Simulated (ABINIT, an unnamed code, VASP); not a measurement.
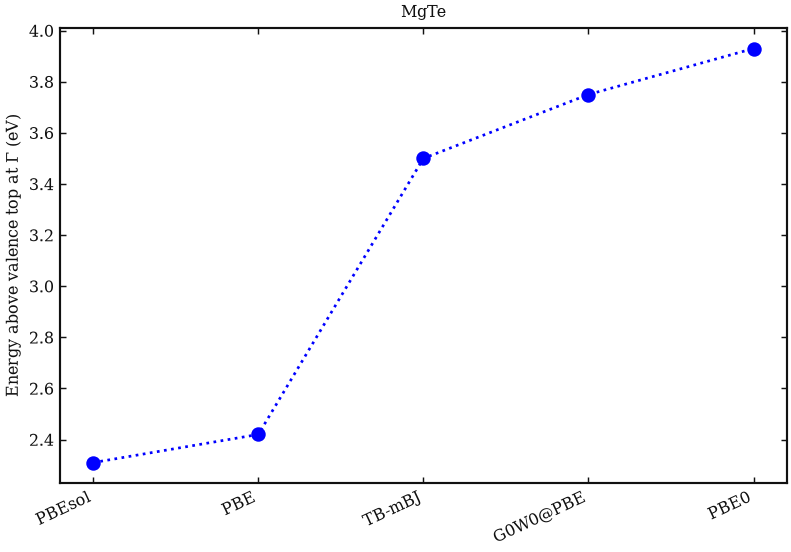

Lowest conduction level at Γ, counted from the valence-band top at Γ, by several methods on one cell of zincblende MgTe, space group F-43m, 2 atoms in the primitive cell; cubic a = 6.464 Å. All runs are without spin-orbit coupling and carry no moments.

How do the methods rank at Γ?

Answer. From low to high: PBEsol 2.31, PBE 2.42, TB-mBJ 3.50, G0W0@PBE 3.75, PBE0 3.93 eV.

```
  method  program  Γ (eV)
  PBEsol   ABINIT    2.31
     PBE   ABINIT    2.42
  TB-mBJ   ABINIT    3.50
G0W0@PBE     VASP    3.75
    PBE0  unnamed    3.93
```

Settings. PBEsol: JTH PAW PBE v2.0, 7×7×7 k mesh, 517 eV cutoff, Fermi-Dirac smearing of 0.05 eV (ABINIT 10.8.3 (patched build)). PBE: JTH PAW PBE v2.0, 7×7×7 k mesh, 517 eV cutoff, Fermi-Dirac smearing of 0.05 eV (ABINIT 10.8.3 (patched build)). TB-mBJ: JTH PAW LDA v2.0, 7×7×7 k mesh, 626 eV cutoff, Fermi-Dirac smearing of 0.05 eV (ABINIT 10.8.3 (patched build)). G0W0@PBE: PBE, VASP PAW PBE potentials, release 64 (Te_GW, Mg_GW), 4×4×4 k mesh, 450 eV cutoff, Gaussian smearing of 0.01 eV (VASP), G0W0 with cutoff of the response function 200 eV, frequency points 64, empty bands 642 and GW iterations 1. PBE0: PBE0 with D3(BJ) dispersion, JTH PAW, 4×4×4 k mesh, 900 eV cutoff, Gaussian smearing of 0.02 eV (unnamed code).

These are five of the 11 methods that were run on this cell. The runs come from different programs and meshes, which adds differences of its own. Spin-orbit coupling is left out, which matters for Te. The usual form of MgTe is wurtzite or NiAs-type. PBEsol, TB-mBJ and PBE0: the PAW data sets were made with another functional. LDA, GGA and most meta-GGA functionals understate gaps. TB-mBJ: the constant c of TB-mBJ comes from the pseudo density here, which moves gaps by up to 0.3 eV between sets of potentials. G0W0@PBE: the k mesh is coarse, so the values aren't converged. G0W0@PBE: bands, screening cutoff and mesh are small and nothing is extrapolated, so the quasiparticle values aren't converged. PBE0: the k mesh is coarse, so the values aren't converged, least of all with exact exchange. The GW values are at finite bands, cutoffs and mesh, short of the basis limit.

Wall-clock times with 2 atoms in the input: PBE0+D3(BJ) single point in the unnamed code, 26 s on 2 threads. The hosts were shared, and the unnamed code was a development build.
